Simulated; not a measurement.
Single-point calculation of Ti12Ag (part 4 of 4)

Ti12Ag (slab, 13 atoms in the cell); DFT PBEsol, scalar-relativistic, plane waves, PAW, PAW set soft_1, spin-polarised; cutoff 420 eV, 5×5×1 k-mesh, Gaussian smearing of 0.1 eV, collinear spins. The structure derives from an entry of the Crystallography Open Database.

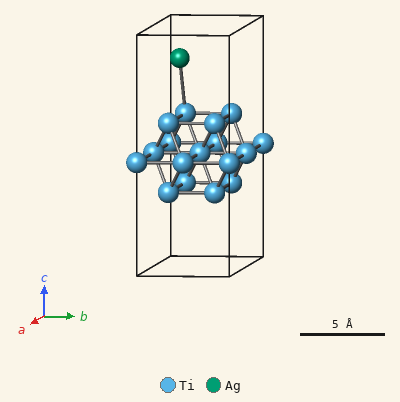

Fig. 1: The structure as given in the input (ball-and-stick view of the cell of the calculation, with the vacuum cut short, seen slightly off an axis). An atom can appear more than once, as a periodic image.

Log, continued
```
  k-point 2 ↑: bands = ["-88.3694", "-54.2450", "-54.2176", "-54.1682", "-54.1512", "-53.8907", "-53.8620", "-53.8113", "-53.7955", "-53.5297", "-53.5090", "-53.4631", "-53.4428", "-51.9198", "-51.9017", "-51.8982", "-30.8696", "-30.8498", "-30.7946", "-30.7712", "-30.7181", "-30.7167", "-30.6896", "-30.6199", "-30.5566", "-30.5348", "-30.4972", "-30.4819", "-30.4368", "-30.4210", "-30.3716", "-30.3608", "-30.3388", "-30.3014", "-30.2867", "-30.2786", "-30.1991", "-30.1716", "-30.1127", "-30.0471", "-29.9825", "-29.9385", "-29.9191", "-29.8596", "-29.7966", "-29.7713", "-29.7614", "-29.7574", "-29.7549", "-29.7499", "-29.6276", "-29.6226", "-2.1997", "-1.2168", "-0.9961", "-0.9009", "-0.8862", "-0.8614", "-0.8399", "-0.8245", "-0.2225", "0.2437", "0.3914", "0.4133", "0.5867", "0.6106", "0.7293", "0.7460", "1.1407", "1.2118", "1.3847", "1.4618", "1.4774", "1.6078", "1.6189", "1.6959", "1.7422", "1.8404", "1.8588", "2.0076", "2.1366", "2.1488", "2.2408", "2.2645", "2.4020", "2.5474", "2.5693", "2.6688", "2.7640", "2.8482", "2.8842", "2.9566", "3.0199", "3.3467", "3.5636", "3.7435", "3.8425", "3.9238", "4.0864"]
  k-point 12 ↓: bands = ["-88.3724", "-54.1277", "-54.0888", "-54.0480", "-54.0197", "-53.7298", "-53.6846", "-53.6477", "-53.6441", "-53.5361", "-53.5213", "-53.4900", "-53.4639", "-51.9215", "-51.9027", "-51.8995", "-30.7282", "-30.6825", "-30.6760", "-30.6497", "-30.6194", "-30.5971", "-30.5491", "-30.4714", "-30.4220", "-30.3871", "-30.3215", "-30.3069", "-30.3020", "-30.2785", "-30.2502", "-30.2450", "-30.2220", "-30.2114", "-30.2055", "-30.1303", "-30.0639", "-30.0514", "-30.0043", "-29.9750", "-29.9345", "-29.8795", "-29.8455", "-29.8364", "-29.7786", "-29.7766", "-29.7418", "-29.7274", "-29.7216", "-29.7156", "-29.6950", "-29.6710", "-2.1912", "-0.9512", "-0.8923", "-0.8665", "-0.8336", "-0.8239", "-0.7567", "-0.6467", "-0.0930", "0.2265", "0.2804", "0.4616", "0.5358", "0.6399", "0.7585", "1.0046", "1.1579", "1.2779", "1.4612", "1.5797", "1.6917", "1.7611", "1.8023", "2.0415", "2.1159", "2.1328", "2.2066", "2.2350", "2.3798", "2.5323", "2.5620", "2.5748", "2.6314", "2.7639", "2.7994", "2.8327", "2.9348", "3.0113", "3.0513", "3.1545", "3.2401", "3.5359", "3.6717", "3.7571", "3.9099", "3.9749", "4.0879"]
--- Löwdin populations: 13 sites ---
  site symbol       q [e]    m [muB]
     0     Ti     11.8834     0.8893
     1     Ti     11.8839     0.8788
     2     Ti     11.8835     0.8878
     3     Ti     11.8848     0.8649
     4     Ti     11.8848    -0.0293
     5     Ti     11.8852    -0.0226
     6     Ti     11.8826    -0.0220
     7     Ti     11.8823    -0.0280
     8     Ti     11.8772    -0.3242
     9     Ti     11.8661    -0.3909
    10     Ti     11.8692    -0.3568
    11     Ti     11.8656    -0.4311
    12     Ag     19.0759     0.1015
  spilling = 0.008438 (of n_electrons = 163.000000)
```

File populations.tsv
```
# site	symbol	l	j	q_up	q_dn
# orbitals = lowdin
# n_electrons = 163.000000
# spilling = 0.008438
0	Ti	0_3S	-	0.980474	0.980235
0	Ti	0_4S	-	0.500675	0.410339
0	Ti	1_3P	-	2.993141	2.990328
0	Ti	2_3D	-	1.912056	1.116176
1	Ti	0_3S	-	0.980490	0.980227
1	Ti	0_4S	-	0.501118	0.410778
1	Ti	1_3P	-	2.993131	2.990326
1	Ti	2_3D	-	1.906629	1.121224
2	Ti	0_3S	-	0.980480	0.980228
2	Ti	0_4S	-	0.500951	0.410505
2	Ti	1_3P	-	2.993136	2.990329
2	Ti	2_3D	-	1.911066	1.116773
3	Ti	0_3S	-	0.980501	0.980233
3	Ti	0_4S	-	0.501110	0.411122
3	Ti	1_3P	-	2.993125	2.990324
3	Ti	2_3D	-	1.900115	1.128297
4	Ti	0_3S	-	0.973338	0.972877
4	Ti	0_4S	-	0.435114	0.428306
4	Ti	1_3P	-	2.992186	2.991987
4	Ti	2_3D	-	1.527125	1.563858
5	Ti	0_3S	-	0.973353	0.972900
5	Ti	0_4S	-	0.435412	0.428491
5	Ti	1_3P	-	2.992219	2.991999
5	Ti	2_3D	-	1.530311	1.560531
6	Ti	0_3S	-	0.973335	0.972892
6	Ti	0_4S	-	0.434943	0.427900
6	Ti	1_3P	-	2.992284	2.992061
6	Ti	2_3D	-	1.529706	1.559429
7	Ti	0_3S	-	0.973320	0.972869
7	Ti	0_4S	-	0.434714	0.427764
7	Ti	1_3P	-	2.992250	2.992048
7	Ti	2_3D	-	1.526900	1.562471
8	Ti	0_3S	-	0.979969	0.979941
8	Ti	0_4S	-	0.436110	0.457912
8	Ti	1_3P	-	2.991544	2.992592
8	Ti	2_3D	-	1.368913	1.670243
9	Ti	0_3S	-	0.980204	0.980214
9	Ti	0_4S	-	0.429340	0.464879
9	Ti	1_3P	-	2.991133	2.992270
9	Ti	2_3D	-	1.336919	1.691158
10	Ti	0_3S	-	0.980149	0.980140
10	Ti	0_4S	-	0.430902	0.460296
10	Ti	1_3P	-	2.991286	2.992388
10	Ti	2_3D	-	1.353898	1.680189
11	Ti	0_3S	-	0.980188	0.980217
11	Ti	0_4S	-	0.428898	0.470545
11	Ti	1_3P	-	2.991106	2.992292
11	Ti	2_3D	-	1.317068	1.705261
12	Ag	0_4S	-	0.999778	0.999791
12	Ag	0_5S	-	0.596246	0.493562
12	Ag	1_4P	-	2.999796	2.999817
12	Ag	2_4D	-	4.992872	4.993997
```

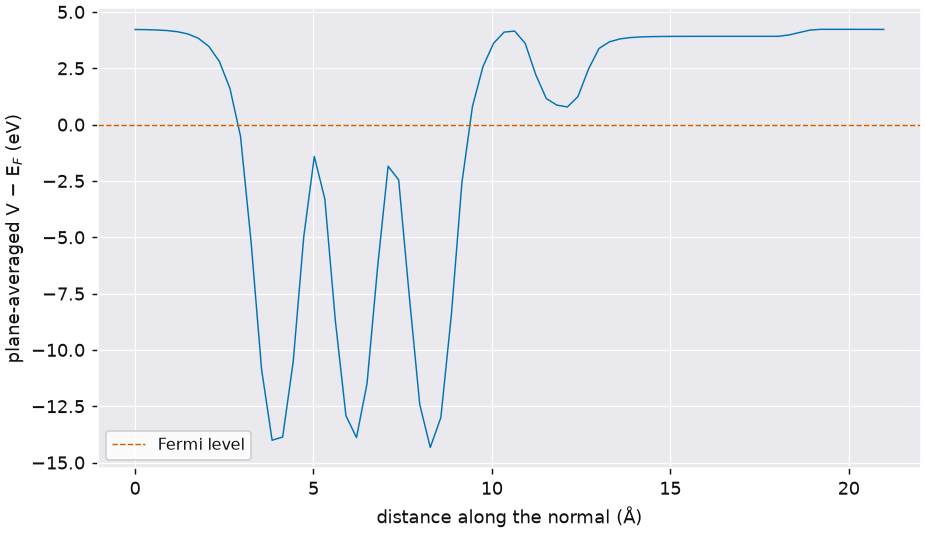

Fig. 2: Plane average of the electrostatic potential energy of an electron across the cell, from the Fermi level. The vacuum level lies 3.92 eV above the Fermi level on the upper side and 4.23 eV on the lower.

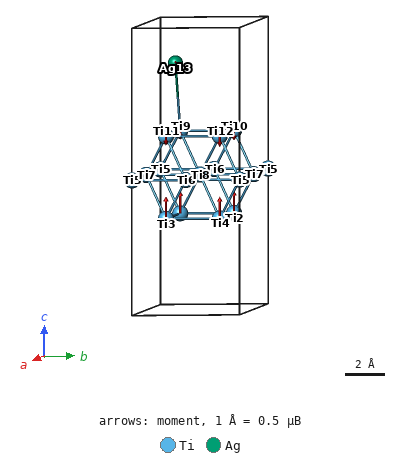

Fig. 3: Magnetic moments of the sites as red arrows (ball-and-stick view of the cell of the calculation, with the vacuum cut short, seen slightly off an axis; atoms are numbered from 1 in the order of the input); small moments hardly show. The run is collinear, so the axis drawn is arbitrary. Site moments: Ti1, Ti3 (0.58 μB); Ti2 (0.57 μB); Ti4 (0.56 μB); Ti12 (−0.29 μB); Ti10 (−0.26 μB); Ti11 (−0.24 μB); Ti9 (−0.22 μB), among others. They are counted near the atoms and needn't add up to the moment of the cell.

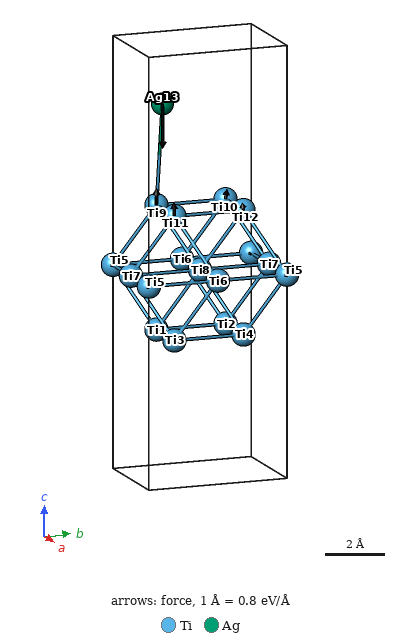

Fig. 4: Forces on the atoms as black arrows (ball-and-stick view of the cell of the calculation, with the vacuum cut short, seen slightly off an axis; atoms are numbered from 1 in the order of the input); the smallest are left out. The largest act on Ag13 (1.24 eV/Å); Ti9 (0.49 eV/Å); Ti11 (0.39 eV/Å). The geometry is not a stationary point of this energy.

The run was set up as follows.

The input
```yaml
crystal:
  lattice:
    - [5.5595851577, 0.0, 0.0]
    - [-1.8531950526, 5.2416271541, 0.0]
    - [0.0, 0.0, 21.2756619071]
  atoms:
    - { symbol: Ti, position: [0.25, 0.25, 0.1880082518] }
    - { symbol: Ti, position: [0.25, 0.75, 0.1880082518] }
    - { symbol: Ti, position: [0.75, 0.25, 0.1880082518] }
    - { symbol: Ti, position: [0.75, 0.75, 0.1880082518] }
    - { symbol: Ti, position: [0.0, 0.0, 0.2887551506] }
    - { symbol: Ti, position: [0.0, 0.5, 0.2887551506] }
    - { symbol: Ti, position: [0.5, 0.0, 0.2887551506] }
    - { symbol: Ti, position: [0.5, 0.5, 0.2887551506] }
    - { symbol: Ti, position: [0.25, 0.25, 0.3889731818] }
    - { symbol: Ti, position: [0.25, 0.75, 0.3889731818] }
    - { symbol: Ti, position: [0.75, 0.25, 0.3889731818] }
    - { symbol: Ti, position: [0.75, 0.75, 0.3889731818] }
    - { symbol: Ag, position: [0.4166666667, 0.25, 0.558650629], spin: 1.0 }
basis:
  ecutwfc: 420
kpoints:
  mp_grid: { grid: [5, 5, 1] }
hamiltonian:
  xc: pbesol
  pseudopotentials: { kind: paw, paw: { folder: soft_1 } }
scf:
  occupations: { method: gaussian, width: 0.1 }
output:
  forces: true
  eigenvalues: true
  populations: true
magnetization:
  spin_polarized: true
efield:
  axis: 3
  dipole_correction: true
  ramp_width: 0.04
```

Run as:
```bash
dft run input.yaml --threads 2 --pin off --max-ram 6144MiB --backend cpu --events-out ev --progress --plain --runs-dir out
```

Key numbers

```tsv
quantity	value
outcome	converged
electrons treated	163
free energy	−37199.2045 eV
work function, top face	3.92 eV
work function, bottom face	4.23 eV
Fermi energy	2.312 eV
gap on the k-point mesh	none (metallic)
net moment of the cell	2.13 μB
integrated absolute moment	5.72 μB
work function (upper face)	3.92 eV
largest force (length of the vector)	1.245 eV/Å
hardware	2 threads of Arm Neoverse N1, 98 GiB of memory available, shared host
wall time	26 min (CPU time 50 min)
peak memory	3.4 GiB
```

Notes

The electronic state found may not be the lowest one. Warnings of the run: the PAW datasets were made with another functional; the density in the vacuum is higher than it should be, so vacuum levels may be off.
